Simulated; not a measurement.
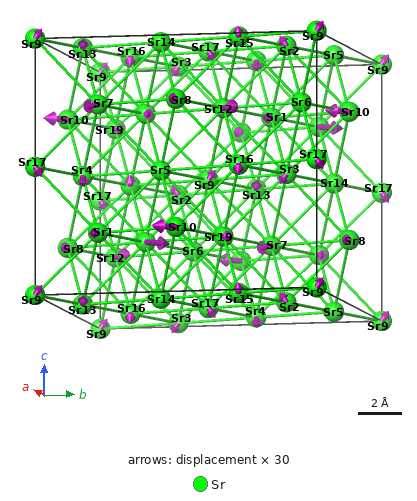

A relaxation of a defect cell of composition Sr. The starting structure is drawn; purple arrows show the displacements, 30 times their true length.

Style: ball-and-stick. Shown: the conventional cell (2 times the calculation's cell), from a free direction. Lengths and directions refer to the drawn axes.

Case: Sr vacancy, atoms relaxed.

Theory: DFT PBE, scalar-relativistic, plane waves, PAW. (plane-wave cutoff 420 eV; k-point mesh 4 × 4 × 4; occupations gaussian; smearing width 0.1 eV; no spin polarisation; atoms relaxed in a fixed cell; force threshold 0.02 eV/Å; at most 50 steps)

> What happened in the run?

The largest moves, 0.045 Å, are those of Sr atoms. The cell doesn't change. Near-neighbour distances that change, for instance: Sr–Sr 4.261 → 4.221 Å, Sr–Sr 4.261 → 4.298 Å, Sr–Sr 4.261 → 4.275 Å, Sr–Sr 4.261 → 4.249 Å. After 2 geometry steps the energy has fallen by 6.8 meV per cell of the calculation. Largest force component: 0.052 eV/Å at the start, 0.0012 eV/Å at the end.

Time and hardware: the PBE relaxation behind this (19 atoms in its input) needed 3 min of wall time on 4 threads of Arm Neoverse N1, with a peak memory of 3.1 GiB. The host was shared with other jobs. The program was a development build.
